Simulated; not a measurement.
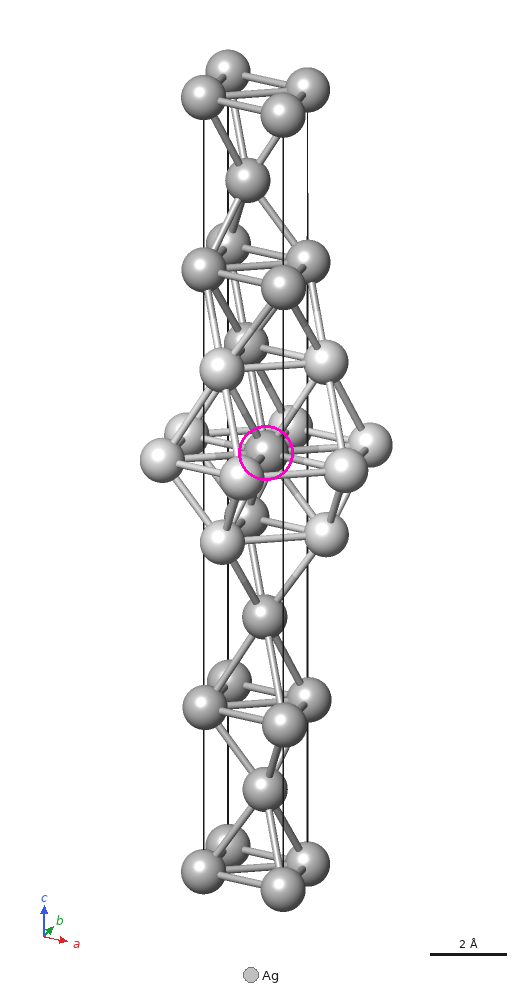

Structure drawing (ball-and-stick), viewed slightly off an axis. The parallelepiped is the drawn cell (a repeat of the simulation cell). The neighbours of the ringed atom that lie outside the box are added in fainter colours.

Treated as bonds: Ag–Ag up to 3.09 Å (cut-off distances).

Question: Give the number of atoms in the outlined cell.

Answer: 9 (silver), counting shared atoms by their share.

Question: Give the element and the coordination of the marked atom.

Answer: It is a silver atom, bonded to twelve Ag in a distorted anticuboctahedral arrangement at about 2.7 to 3.1 Å.

Question: Which ideal structure underlies this cell?

Answer: It is a distorted form of a rhombohedral (trigonal R) structure, space group R-3m (No. 166) within 0.45 Å: α-samarium (9R) type.

Provenance: a structure listed in the Materials Project. The cell was then strained or its atoms displaced on purpose. An electronic-structure calculation with the program was run on it.

At this level of theory the cell isn't at rest (force components up to 1.5 eV/Å), so its distances can differ from those at equilibrium, the more so the softer the solid.

Timing: the PBEsol single point behind this (3 atoms in its input) took 2.2 min on one thread of Intel Xeon Platinum 8488C (Sapphire Rapids), with a peak memory of 1.3 GiB. The command was `dft run input.yaml --threads 1 --pin off --max-ram 2560MiB --backend cpu --events-out ev --progress --plain --runs-dir out`. The host was shared, and the program was a development build.
